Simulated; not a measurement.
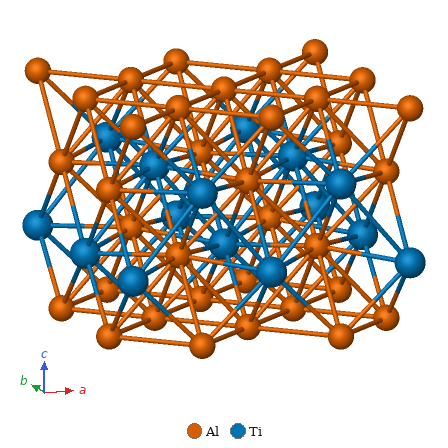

System: OH on a slab of content TiAl₃. The picture shows the clean slab (repeated in the plane, vacuum cut away).

Starting cell:
```yaml
crystal:
  lattice:
    - [3.93330, 0.00000, 0.00000]
    - [0.00000, 4.00770, 0.00000]
    - [0.00000, 0.00000, 23.07470]
  atoms:
    - { symbol: Al, position: [0.50000, 0.00000, 0.36837] }
    - { symbol: Al, position: [0.00000, 0.50000, 0.36837] }
    - { symbol: Ti, position: [0.00000, 0.00000, 0.45052] }
    - { symbol: Al, position: [0.50000, 0.50000, 0.45941] }
    - { symbol: Al, position: [0.00000, 0.50000, 0.54248] }
    - { symbol: Ti, position: [0.50000, 0.00000, 0.54972] }
    - { symbol: Al, position: [0.00000, 0.00000, 0.63424] }
    - { symbol: Al, position: [0.50000, 0.50000, 0.63443] }
```

Computed with an electronic-structure code: adsorption at several starting sites on a slab cut from the named crystal, one adsorbate a surface cell, the lower planes held, the adsorption energy counts from the clean slab and the free, spin-polarised adsorbate, negative where bound, plane waves with PAW datasets, Γ-centred k mesh. Level: PBE, no spin polarisation.

```tsv
setting	value
crystal formula	TiAl2
crystal space group number	65
Miller index h	0
Miller index k	1
Miller index l	0
top plane	Al
bottom plane	Al
planes	4
surface cell	(1, 1)
slab thickness as cut	6.07 Å
vacuum	17 Å
surface area	15.76 Å²
wave cutoff	420 eV
k mesh	7×7×1
occupations	Gaussian
smearing width	0.1 eV
boundary	dipole corrected
adsorbate	OH
```

Sites are named by a rule of distances and placed in fractions of the cell vectors a and b; the slab's top layers relax too; key: 1 = top site at (0.50, 0.50); 2 = bridge site at (0.25, 0.75); 3 = hollow over site at (0.50, 0.00).

What does the calculation give for the adsorption energy of each starting site?

The adsorbate slid sideways from no. 1 (by 1.4 Å) and no. 3 (by 1.8 Å). Among these starts the lowest are no. 1 and no. 2, which are equal within what the calculation resolves; no. 3 is 0.085 eV higher. In rising order: no. 1 (−4.276), no. 2 (−4.276), no. 3 (−4.191), in eV. The height over highest slab atom, in Å, is 1.413 for no. 1, 1.406 for no. 2 and 1.420 for no. 3. The lateral move, in Å, is 1.40 for no. 1, 0.27 for no. 2 and 1.78 for no. 3.

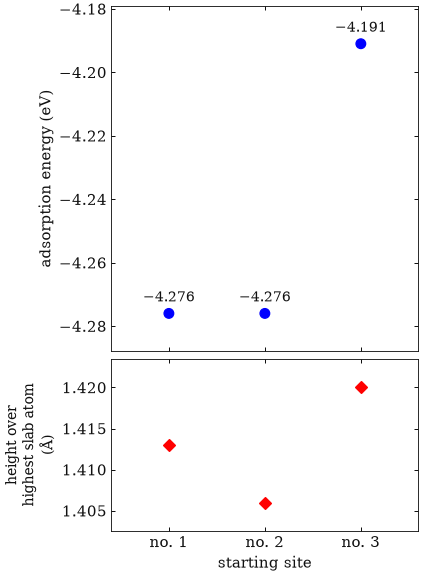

Note: no spin polarisation, a magnetic state may lie lower; xc potential rough in thin density.

Time and hardware: 4 timed runs behind this (PBE relaxation; inputs of 8 to 10 atoms) took 13 s to 3.9 min of wall time each, on 2 threads of Intel Xeon 6975P-C (Granite Rapids). Launch command: `dft run input.yaml --threads 2 --pin off --max-ram 5120MiB --backend cpu --events-out ev --progress --plain --runs-dir out`. The hosts were shared, so the times are rough. The program was a development build.
